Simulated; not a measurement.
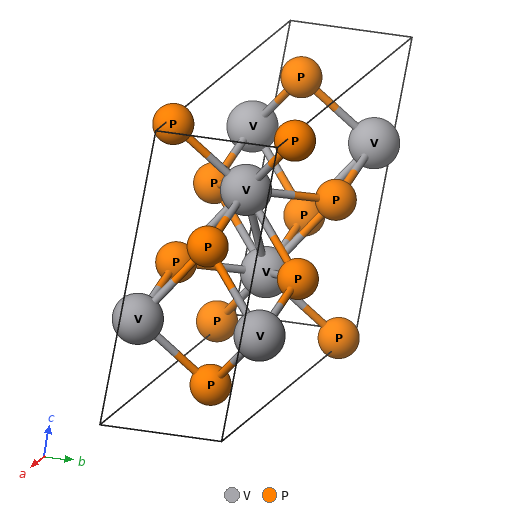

System: VP₂, space group C2/m (No. 12). The picture shows the conventional cell.

Starting cell:
```
V P
1.0
     4.20533   -1.55745    0.00000
     4.20533    1.55745    0.00000
    -3.49596    0.00000    6.24315
V P
2 4
Direct
  0.15654 0.15654 0.69837
  0.84346 0.84346 0.30163
  0.85771 0.85771 0.96971
  0.14229 0.14229 0.03029
  0.60052 0.60052 0.40305
  0.39948 0.39948 0.59695
```

Calculation: volume and cell lengths of one structure relaxed by several density functionals; plane waves with PAW datasets, Γ-centred k mesh. All runs: no spin polarisation.

- occupations: Gaussian
- smearing width: 0.1 eV

The space group named is that of the starting cell.

Describe the result: the volume by functional. The cases: PBEsol; PBE; PBE+D3(BJ).

PBE+D3(BJ) gives 13.114 Å³/atom, PBEsol 13.245 Å³/atom and PBE 13.706 Å³/atom.

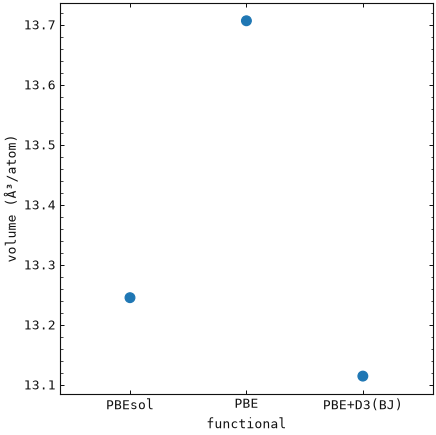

Time and hardware: 3 of the runs behind this (inputs of 6 atoms) needed 71 s to 3.6 min of wall time each, on 1 to 2 threads of Intel Xeon at 2.6 GHz (Ice Lake), where recorded. Some hosts were shared with other jobs. The program was a development build.
